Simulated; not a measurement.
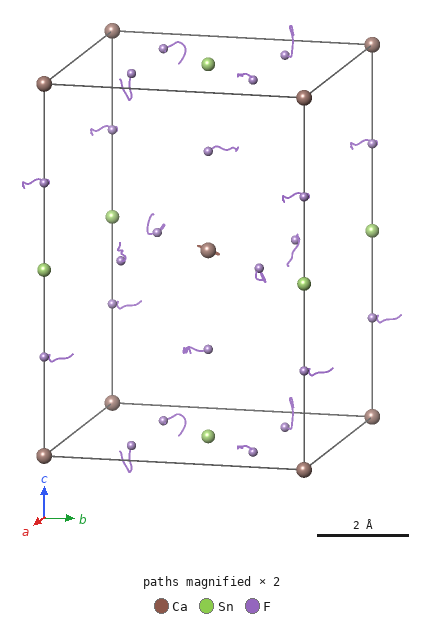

First-principles dynamics of a 16-atom cell of CaSnF6 (set up in Fm-3m), 198 fs long. Lines trace each atom's path, in the colour of its element; spheres stand at the starting positions. The excursions are magnified 2 times. Seen slightly off an axis in the simulation cell.

Level of theory: DFT PBEsol, scalar-relativistic, plane waves, PAW. Run with plane-wave cutoff 420 eV; k-point mesh 2 × 2 × 1; Fermi-Dirac smearing 0.02 eV; constant energy (NVE); velocities drawn for 200 K; time step 2 fs.

Describe the motion.

Answer. In the second half of the run the atoms are, in the root-mean-square, this far from where they began (common drift taken out): F 0.25 Å, Ca 0.07 Å, Sn 0.03 Å. The run lasts only 198 fs, too short to tell vibration from diffusion. Over the second half the temperature averages 99 K (spread ±9 K). The first frame carries almost no forces, so kinetic energy first flows into potential energy: the temperature drops from 200 to 49 K within 44 fs, and without a thermostat its mean stays below the start. The potential energy in the second half lies on average 12.3 meV per atom above the first frame. The mean pressure there is −1.1 GPa.

Run time: the PBEsol dynamics run behind this (16 atoms in its input) took 52 s on 4 threads (processor not recorded). Command: `dft run input.yaml --threads 4 --pin off --max-ram 5120MiB --backend cpu --events-out ev --progress --plain --runs-dir out`. The program was a development build.
